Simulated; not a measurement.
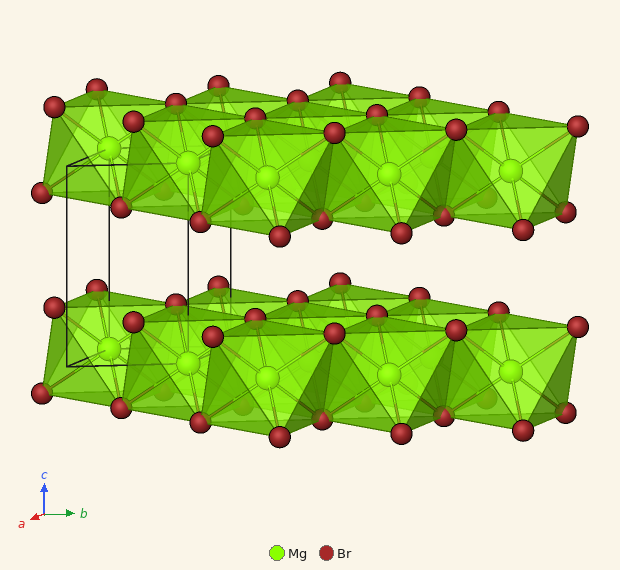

Polyhedra are drawn about Mg (bonds: Br–Mg below 3 Å); other atoms are plain spheres.

The compound is MgBr2 (space group P-3m1, No. 164), taken as the end point of a relaxation with DFT PBE+D3(BJ), scalar-relativistic, plane waves, PAW.

Sharing among the drawn polyhedra:

| site | polyhedron | corner-sharing neighbours | edge-sharing | face-sharing | bond (Å) |
| --- | --- | --- | --- | --- | --- |
| Mg | MgBr6 octahedron | 0 | 6 | 0 | 2.67 |

They form layers of edge-sharing octahedra parallel to (001).

Timing: a run of the PBE+D3(BJ) cell relaxation behind this (3 atoms in its input) took 4 s (wall time) on 4 threads of AMD EPYC 7R13 (Zen 3), with a peak memory of 0.41 GiB. The host was shared, and the program was a development build.
